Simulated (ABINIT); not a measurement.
Phonon calculation, with input and output: MgO₂ (part 1 of 3)

System: MgO₂ (R-3m, 3 atoms in the cell).
Method: Kohn-Sham DFT of a periodic cell, LDA, PseudoDojo NC SR LDA v0.4.1 standard, no spin polarisation (ABINIT 10.8.3).

The structure derives from a Materials Project entry.

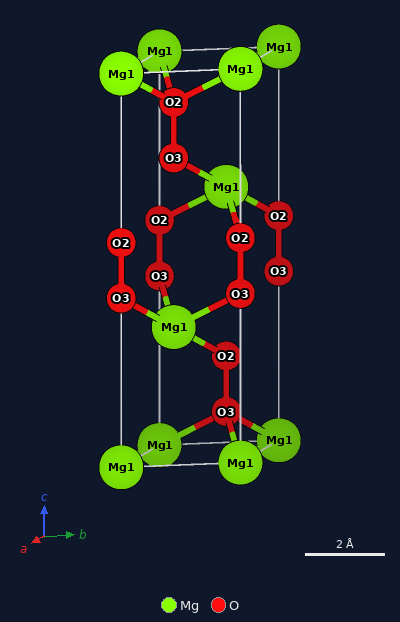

**Figure 1.** The structure (ball-and-stick view of the cell 3 times as large as that of the calculation, set on its symmetry axes, seen slightly off an axis; atoms are numbered from 1 in the order of the input). An atom can appear more than once, as a periodic image. Near neighbours in the periodic cell (some may lie outside the picture): Mg has 6 O at 2.05 Å; O has 3 Mg at 2.05 Å and 1 O at 1.45 Å.

## Results in brief

| quantity | value |
| --- | --- |
| outcome | converged |
| space group (tolerance 0.01 Å) | R-3m (166) |
| electrons treated | 22 |
| free energy | −2512.1861 eV |
| Fermi energy | 3.964 eV |
| pressure | 0.00 GPa |
| largest force (length of the vector) | under 0.001 eV/Å |
| ε∞ (xx, yy, zz) | 2.78, 2.78, 3.99 |
| Born charges (mean of the diagonal) | Mg1 (2.02 e); O2, O3 (−1.01 e) |
| hardware | 4 threads of Intel Xeon @ 2.50GHz (Skylake/Cascade Lake), 32 GiB of memory available, shared host |
| wall time | 12 min (CPU time 49 min) |
| peak memory | 0.68 GiB |

## The input
```
# Datasets
ndtset 3

# Pseudopotentials
pp_dirpath "./"
pseudos "Mg.upf, O.upf"

# Structure
acell 3*1.0 Angstrom
rprim
     1.5588236000     0.8999872300     3.4250171600
    -1.5588236000     0.8999872300     3.4250171600
     0.0000000000    -1.7999744500     3.4250171600
ntypat 2
znucl 12 8
natom 3
typat 1 2 2
chkprim 0
chksymtnons 0
tolsym 1.0e-6
xred
            0.0            0.0            0.0
   0.5706999400   0.5706999400   0.5706999400
   0.4293000600   0.4293000600   0.4293000600

# Plane-wave basis
ecut 42.0
ecutsm 0.5

# k points
ngkpt 8 8 8
nshiftk 1
shiftk 0.0 0.0 0.0

# Exchange and correlation
ixc 7

# Bands and occupations
nband 11
occopt 1

# SCF cycle
nstep 80
diemac 6.0

# Output
prteig 0
prtebands 0
prtwf 0
prtden 0
prtpot 0

# Dataset 1: ground state
kptopt1 1
tolvrs1 1.0e-15
prtwf1 1

# Dataset 2: derivatives of the wave functions by k
iscf2 -3
rfelfd2 2
rfdir2 1 1 1
getwfk2 1
kptopt2 2
nqpt2 1
qpt2 0.0 0.0 0.0
tolwfr2 1.0e-18
prtwf2 1

# Dataset 3: response at q = 0 to electric field, atomic displacements
rfelfd3 3
rfphon3 1
rfatpol3 1 3
rfdir3 1 1 1
getwfk3 1
getddk3 2
kptopt3 2
nqpt3 1
qpt3 0.0 0.0 0.0
tolvrs3 1.0e-9
```

## File mrgddb.in
```
merged_DDB
MgO2
2
runo_DS1_DDB
runo_DS3_DDB
```

## File anaddb.abi
```
ddb_filepath "merged_DDB"
output_file "anaddb.abo"
outdata_prefix "ana"
asr 2
chneut 1
dipdip 1
dieflag 1
enunit 0
nfreq 1
frmin 0.0
frmax 0.0
eivec 1
nph1l 1
qph1l 0.0 0.0 0.0 1.0
nph2l 3
qph2l
  1.0 0.0 0.0 0.0
  0.0 1.0 0.0 0.0
  0.0 0.0 1.0 0.0
```

Launched with:
```bash
mpirun --bind-to none -np 4 abinit run.abi > log 2>&1
mrgddb < mrgddb.in > mrgddb.log 2>&1
anaddb anaddb.abi > anaddb.log 2>&1
```

## Log
```
.Version 10.8.3 of ABINIT
 DATASET    1 : space group R-3 m (#166); Bravais hR (rhombohedral)
================================================================================
 Values of the parameters that define the memory need for DATASET  1.
     intxc =       0    ionmov =       0      iscf =       7    lmnmax =       5
     lnmax =       5     mgfft =      45  mpssoang =       3    mqgrid =    3001
     natom =       3  nloc_mem =       1    nspden =       1   nspinor =       1
    nsppol =       1      nsym =      12    n1xccc =    2501    ntypat =       2
    occopt =       1   xclevel =       1
       mpw =        2549          nfft =       91125          nkpt =          65
================================================================================
================================================================================

 DATASET    2 : space group R-3 m (#166); Bravais hR (rhombohedral)
================================================================================
 Values of the parameters that define the memory need for DATASET  2 (RF).
     intxc =       0      iscf =      -3    lmnmax =       5     lnmax =       5
     mgfft =      45  mpssoang =       3    mqgrid =    3001     natom =       3
  nloc_mem =       1    nspden =       1   nspinor =       1    nsppol =       1
      nsym =      12    n1xccc =    2501    ntypat =       2    occopt =       1
   xclevel =       1
      nfft =       91125          nkpt =         260
================================================================================
================================================================================

 DATASET    3 : space group R-3 m (#166); Bravais hR (rhombohedral)
================================================================================
 Values of the parameters that define the memory need for DATASET  3 (RF).
     intxc =       0      iscf =       7    lmnmax =       5     lnmax =       5
     mgfft =      45  mpssoang =       3    mqgrid =    3001     natom =       3
  nloc_mem =       1    nspden =       1   nspinor =       1    nsppol =       1
      nsym =      12    n1xccc =    2501    ntypat =       2    occopt =       1
   xclevel =       1
      nfft =       91125          nkpt =         260
================================================================================
================================================================================

--------------------------------------------------------------------------------
------------- Echo of variables that govern the present computation ------------
--------------------------------------------------------------------------------
 -outvars: echo values of preprocessed input variables --------
            acell      1.8897261259E+00  1.8897261259E+00  1.8897261259E+00 Bohr
              amu      2.43050000E+01  1.59994000E+01
          chkprim           0
      chksymtnons           0
           diemac      6.00000000E+00
             ecut      4.20000000E+01 Hartree
           ecutsm      5.00000000E-01 Hartree
           getddk1          0
           getddk2          0
           getddk3          2
           getwfk1          0
           getwfk2          1
           getwfk3          1
             iscf1          7
             iscf2         -3
             iscf3          7
                       outvar_i_n : Printing only first  50 k-points.
              ixc           7
           jdtset        1    2    3
                       outvar_i_n : Printing only first  50 k-points.
           kptopt1          1
           kptopt2          2
           kptopt3          2
         kptrlatt        8    0    0      0    8    0      0    0    8
          kptrlen      4.71319950E+01
            natom           3
            nband1         11
            nband2         11
            nband3         11
           ndtset           3
            ngfft          45      45      45
             nkpt1         65
             nkpt2        260
             nkpt3        260
             nqpt1          0
             nqpt2          1
             nqpt3          1
            nstep          80
             nsym          12
           ntypat           2
        optdriver1          0
        optdriver2          1
        optdriver3          1
           prtden           0
        prtebands           0
           prteig           0
            prtwf1          1
            prtwf2          1
            prtwf3          0
           rfelfd1          0
           rfelfd2          2
           rfelfd3          3
           rfphon1          0
           rfphon2          0
           rfphon3          1
            rprim      1.5588236000E+00  8.9998723000E-01  3.4250171600E+00
                      -1.5588236000E+00  8.9998723000E-01  3.4250171600E+00
                       0.0000000000E+00 -1.7999744500E+00  3.4250171600E+00
          spgroup         166
           tolsym      1.00000000E-06
           tolvrs1     1.00000000E-15
           tolvrs2     0.00000000E+00
           tolvrs3     1.00000000E-09
           tolwfr1     0.00000000E+00
           tolwfr2     1.00000000E-18
           tolwfr3     0.00000000E+00
            typat      1  2  2
                       outvars : Printing only first  50 k-points.
           xangst      0.0000000000E+00  0.0000000000E+00  0.0000000000E+00
                      -2.2895545397E-16  5.7069993968E-09  5.8639712631E+00
                       5.5891268763E-17  4.2930005309E-09  4.4110802169E+00
            xcart      0.0000000000E+00  0.0000000000E+00  0.0000000000E+00
                      -4.3266310303E-16  1.0784665861E-08  1.1081299698E+01
                       1.0561919079E-16  8.1125952618E-09  8.3357335293E+00
             xred      0.0000000000E+00  0.0000000000E+00  0.0000000000E+00
                       5.7069994000E-01  5.7069994000E-01  5.7069994000E-01
                       4.2930006000E-01  4.2930006000E-01  4.2930006000E-01
            znucl       12.00000    8.00000

================================================================================

 chkinp: Checking input parameters for consistency, jdtset=   1.

 chkinp: Checking input parameters for consistency, jdtset=   2.

 chkinp: Checking input parameters for consistency, jdtset=   3.

================================================================================
== DATASET  1 ==================================================================

--- !DatasetInfo
iteration_state: {dtset: 1, }
dimensions: {natom: 3, nkpt: 65, mband: 11, nsppol: 1, nspinor: 1, nspden: 1, mpw: 2549, }
cutoff_energies: {ecut:  42.0, pawecutdg:  -1.0, }
electrons: {nelect:   2.20000000E+01, charge:   0.00000000E+00, occopt:   1.00000000E+00, tsmear:   1.00000000E-02, }
meta: {optdriver: 0, ionmov: 0, optcell: 0, iscf: 7, paral_kgb: 0, }
...

 Exchange-correlation functional for the present dataset will be:
  LDA: Perdew-Wang 92 LSD fit to Ceperley-Alder data - ixc=7
  J.P.Perdew and Y.Wang, PRB 45, 13244 (1992)

 Real(R)+Recip(G) space primitive vectors, cartesian coordinates (Bohr,Bohr^-1):
 R(1)=  2.9457497  1.7007294  6.4723444  G(1)=  0.1697361  0.0979972  0.0515012
 R(2)= -2.9457497  1.7007294  6.4723444  G(2)= -0.1697361  0.0979972  0.0515012
 R(3)=  0.0000000 -3.4014587  6.4723444  G(3)=  0.0000000 -0.1959943  0.0515012
 Unit cell volume ucvol=  1.9455568E+02 bohr^3
 Angles (23,13,12)=  4.75167979E+01  4.75167979E+01  4.75167978E+01 degrees

 getcut: wavevector=  0.0000  0.0000  0.0000  ngfft=  45  45  45
         ecut(hartree)=     42.000   => boxcut(ratio)=   2.06285

--- Pseudopotential description ------------------------------------------------
- pspini: atom type   1  psp file is ./Mg.upf
  12.00000  10.00000  180309                  znucl, zion, pspdat
12 -1012 1 -1 1510                            pspcod,pspxc,lmax,lloc,mmax
     nproj     2     2     0

- pspini: atom type   2  psp file is ./O.upf
   8.00000   6.00000  201201                  znucl, zion, pspdat
12 -1012 2 -1 926                             pspcod,pspxc,lmax,lloc,mmax
     nproj     2     2     1

   4.79305132E+02                                ecore*ucvol(ha*bohr**3)
--------------------------------------------------------------------------------

================================================================================

--- !BeginCycle
iteration_state: {dtset: 1, }
solver: {iscf: 7, nstep: 80, nline: 4, wfoptalg: 0, }
tolerances: {tolvrs: 1.00E-15, }
...

     iter   Etot(hartree)      deltaE(h)  residm     vres2
 ETOT  1  -92.149581211501    -9.215E+01 2.382E-01 2.846E+02
 ETOT  2  -92.297857695312    -1.483E-01 2.037E-03 1.532E+02
 ETOT  3  -92.320444935104    -2.259E-02 3.115E-04 5.796E+00
 ETOT  4  -92.321118330451    -6.734E-04 4.655E-05 6.158E-02
 ETOT  5  -92.321133863435    -1.553E-05 6.229E-06 7.428E-04
 ETOT  6  -92.321134560742    -6.973E-07 5.738E-07 5.171E-05
 ETOT  7  -92.321134639888    -7.915E-08 8.817E-08 7.408E-07
 ETOT  8  -92.321134649212    -9.323E-09 1.124E-08 3.085E-07
 ETOT  9  -92.321134650530    -1.319E-09 3.146E-09 6.293E-10
 ETOT 10  -92.321134650719    -1.883E-10 4.472E-10 7.934E-09
 ETOT 11  -92.321134650749    -3.075E-11 8.564E-11 4.310E-11
 ETOT 12  -92.321134650753    -3.368E-12 1.789E-11 2.867E-10
 ETOT 13  -92.321134650754    -1.464E-12 4.886E-12 3.358E-13
 ETOT 14  -92.321134650756    -1.933E-12 7.216E-13 4.037E-12
 ETOT 15  -92.321134650755     1.450E-12 1.949E-13 3.134E-14
 ETOT 16  -92.321134650756    -9.805E-13 2.909E-14 1.430E-15
 ETOT 17  -92.321134650755     8.384E-13 7.803E-15 7.838E-15
 ETOT 18  -92.321134650756    -8.527E-13 1.170E-15 4.579E-16

 At SCF step   18       vres2   =  4.58E-16 < tolvrs=  1.00E-15 =>converged.

 Cartesian components of stress tensor (hartree/bohr^3)
  sigma(1 1)= -6.55119664E-08  sigma(3 2)= -1.23236107E-11
  sigma(2 2)= -6.55566385E-08  sigma(3 1)=  0.00000000E+00
  sigma(3 3)=  1.79728481E-07  sigma(2 1)=  0.00000000E+00

--- !ResultsGS
iteration_state: {dtset: 1, }
comment   : Summary of ground state results
lattice_vectors:
- [  2.9457497,   1.7007294,   6.4723444, ]
- [ -2.9457497,   1.7007294,   6.4723444, ]
- [  0.0000000,  -3.4014587,   6.4723444, ]
lattice_lengths: [   7.31171,    7.31171,    7.31171, ]
lattice_angles: [ 47.517,  47.517,  47.517, ] # degrees, (23, 13, 12)
lattice_volume:   1.9455568E+02
convergence: {deltae: -8.527E-13, res2:  4.579E-16, residm:  1.170E-15, diffor: null, }
etotal    :  -9.23211347E+01
entropy   :   0.00000000E+00
fermie    :   1.45689220E-01
cartesian_stress_tensor: # hartree/bohr^3
- [ -6.55119664E-08,   0.00000000E+00,   0.00000000E+00, ]
- [  0.00000000E+00,  -6.55566385E-08,  -1.23236107E-11, ]
- [  0.00000000E+00,  -1.23236107E-11,   1.79728481E-07, ]
pressure_GPa:  -4.7721E-04
xred      :
- [  0.0000E+00,   0.0000E+00,   0.0000E+00, Mg]
- [  5.7070E-01,   5.7070E-01,   5.7070E-01,  O]
- [  4.2930E-01,   4.2930E-01,   4.2930E-01,  O]
cartesian_forces: # hartree/bohr
- [  7.05860789E-23,  -3.52930395E-23,  -3.52930395E-23, ]
- [ -3.25903586E-23,   6.25115257E-23,  -6.94218660E-07, ]
- [ -3.79957204E-23,  -2.72184862E-23,   6.94218660E-07, ]
force_length_stats: {min:   8.64499382E-23, max:   6.94218660E-07, mean:   4.62812440E-07, }
...

 Integrated electronic density in atomic spheres:
 ------------------------------------------------
 Atom  Sphere_radius  Integrated_density
    1        2.00000          8.42683339
    2        2.00000          6.38038672
    3        2.00000          6.38038672
================================================================================

 ----iterations are completed or convergence reached----
```
